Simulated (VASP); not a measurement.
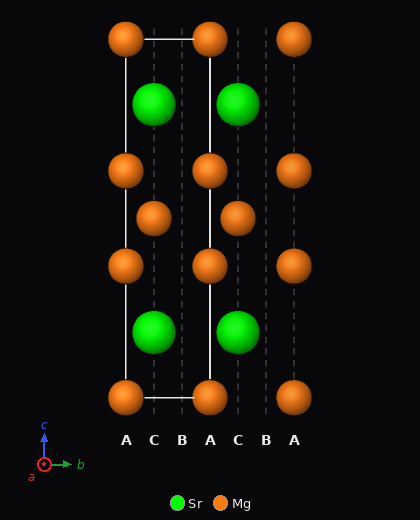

Projection along an edge of the hexagonal mesh, stacking direction c upwards. The dashed lines mark the three columns A (0, 0), B (1/3, 2/3) and C (2/3, 1/3). The sequence starts with the first layer at or above the cell's origin.

System SrMg₂ (space group P-6m2, No. 187); source of the atomic positions: a cell listed in the Materials Project, as set up for an electronic-structure calculation.

Q: Give the sequence of layers in one repeat, with element and column.

A: Mg(A) – Sr(C) – Mg(A) – Mg(C) – Mg(A) – Sr(C) (six layers in 14.96 Å).

The PBE single point behind this (6 atoms in its input) took 87 s on one MPI rank of Intel Xeon Platinum 8488C (Sapphire Rapids). Launch command: `mpirun -np 1 vasp_std > vasp.out`. The host was shared with other jobs.
